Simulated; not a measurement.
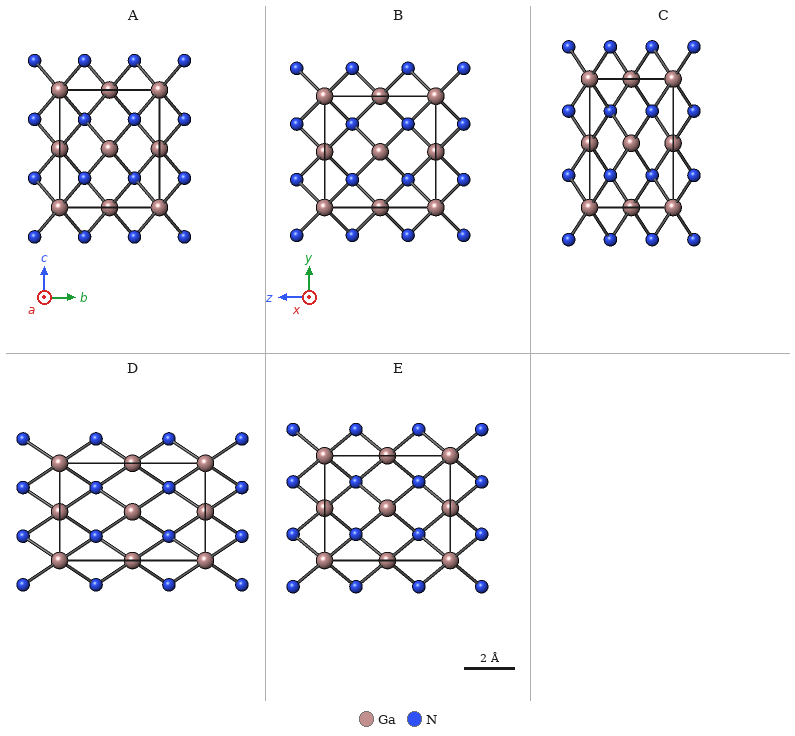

Energy scan for crystalline GaN (F-43m), in which the ratio of the cell's length along z to its lengths across, counted as 1 for the reference, is changed at fixed volume (a tetragonal or Bain path), with the atoms kept at their fractional coordinates. x, y and z are the Cartesian axes of the input. A ball-and-stick model of the conventional cell (4 times the calculation's cell), seen along the a axis. Lengths and directions refer to the drawn axes.

All numbers below come from DFT PBE, scalar-relativistic, plane waves, PAW. Set-up: plane-wave cutoff 420 eV; k-point mesh 12 × 12 × 12; occupations gaussian; smearing width 0.05 eV; no spin polarisation. Energies (free energies at the smearing named) are counted from the cell as listed in its source, which wasn't relaxed.

**Order these geometries by energy, lowest first.**

Lowest first: B (the relative ratio 1.00, 0 meV/atom), A (the relative ratio 0.85, 59 meV/atom), E (the relative ratio 1.20, 127 meV/atom), C (the relative ratio 0.65, 336 meV/atom), D (the relative ratio 1.50, 815 meV/atom). Over the whole scan: of the computed points the lowest is at the relative ratio 1.00, 0 meV/atom. The unrelaxed reference is under a pressure of 5.0 GPa. The distortion takes the space group from F-43m to I-4m2. At the relative ratio 1.50 the cell of the drawing goes a 4.507 → 3.937 Å, b 4.507 → 5.906 Å, c 4.507 → 3.937 Å. The band gap on the mesh, 1.72 eV in the reference, closes at 1.414, 1.50.

Run times: 13 of the runs behind this (PBE single point; inputs of 2 atoms) took 2.3 to 4.5 s of wall time each (median 4.3 s), on one thread of Arm Neoverse V1 (where recorded). Some hosts were shared, and the program was a development build.
